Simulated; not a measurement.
## Electronic structure of Tm in real space

```cif
data_structure
_symmetry_space_group_name_H-M 'P 1'
_symmetry_Int_Tables_number 1
_cell_length_a 4.9361
_cell_length_b 4.9361
_cell_length_c 4.9361
_cell_angle_alpha 90.000
_cell_angle_beta 90.000
_cell_angle_gamma 90.000
_cell_volume 120.26
loop_
_atom_site_label
_atom_site_type_symbol
_atom_site_fract_x
_atom_site_fract_y
_atom_site_fract_z
_atom_site_occupancy
Tm1 Tm 0.00000 0.00000 0.00000 1
Tm2 Tm 0.50000 0.50000 0.00000 1
Tm3 Tm 0.50000 0.00000 0.50000 1
Tm4 Tm 0.00000 0.50000 0.50000 1
```

Space group Fm-3m; a cell that goes back to a database of computed crystals (as listed there, or changed since), not necessarily the ambient phase; computed pressure about 4 GPa in this cell; the SCF solution may not be the lowest one; no Hubbard U on the f states and no spin–orbit coupling; the program warned that a lower state may break the symmetry and an open shell was started evenly filled; spin-polarised.

Level of theory: Kohn-Sham DFT of a periodic cell, PBE, built-in PAW.

The density is the valence pseudo-density of a PAW calculation; it isn't the true density close to the nuclei.

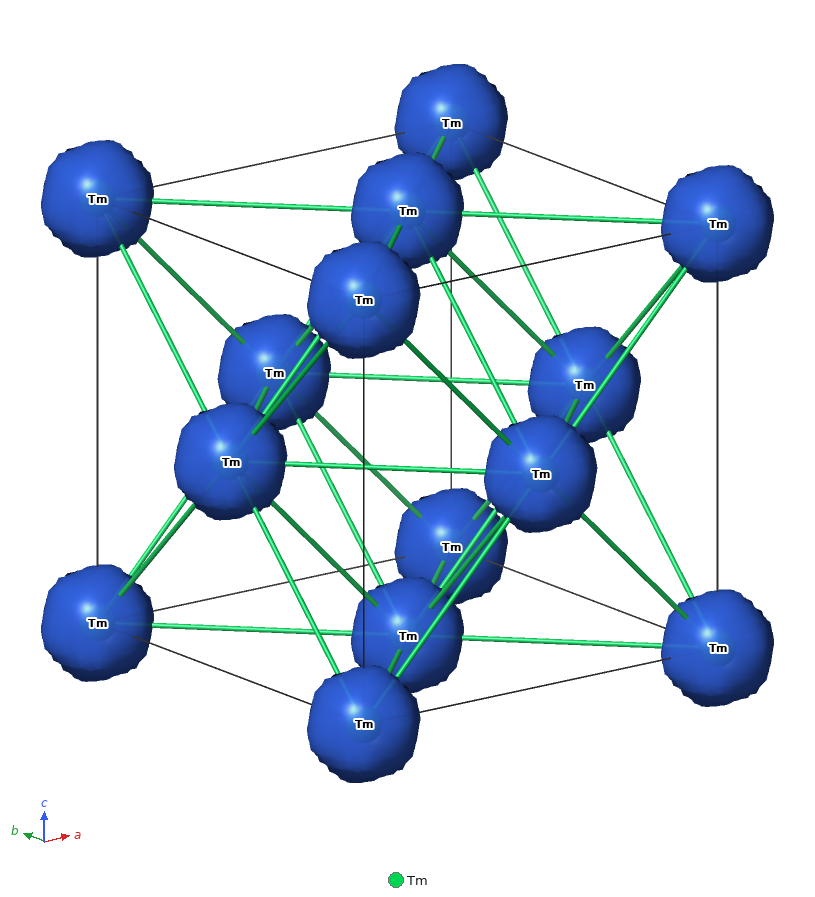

Figure 1. Isosurfaces of the magnetisation density (up minus down) at +0.2 (blue) and −0.2 e/Å³ (red), seen at an oblique angle. Sticks mark near contacts.

**Where is the spin, and how is it ordered?**

The largest spin moments sit on Tm: +1.1 μB (×4) in one cell of 4 atoms: parallel main moments, as the calculation's own cell holds one site of this kind. The cell of the calculation (1 atoms) carries 1.0 μB of net spin moment. Only one sign reaches the isovalue.

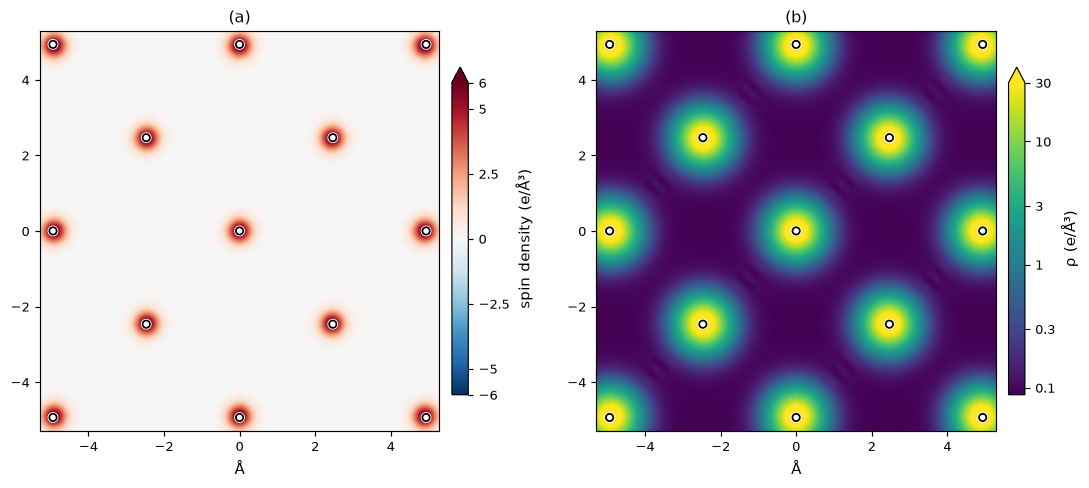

Figure 2. (a) spin density; (b) valence pseudo-density on the (010) plane of the conventional cell. Circles mark the nuclei in the plane (Tm).

**Interpret the plot.**

The section cuts through Tm sites. Tm–Tm (3.49 Å): the density is about 0.12 e/Å³ at the midpoint, with its minimum of 0.09 e/Å³ about 1.9 Å from Tm. Between the atoms the lowest density in this plane is 0.09 e/Å³.

Timing: the PBE single point behind this took 23 s of wall time on 2 threads of Arm Neoverse V1, with a peak memory of 0.36 GiB. Command: `dft run input.yaml --threads 2 --pin off --max-ram 5120MiB --backend cpu --events-out ev --progress --plain --runs-dir out`. The host was shared, and the program was a development build.
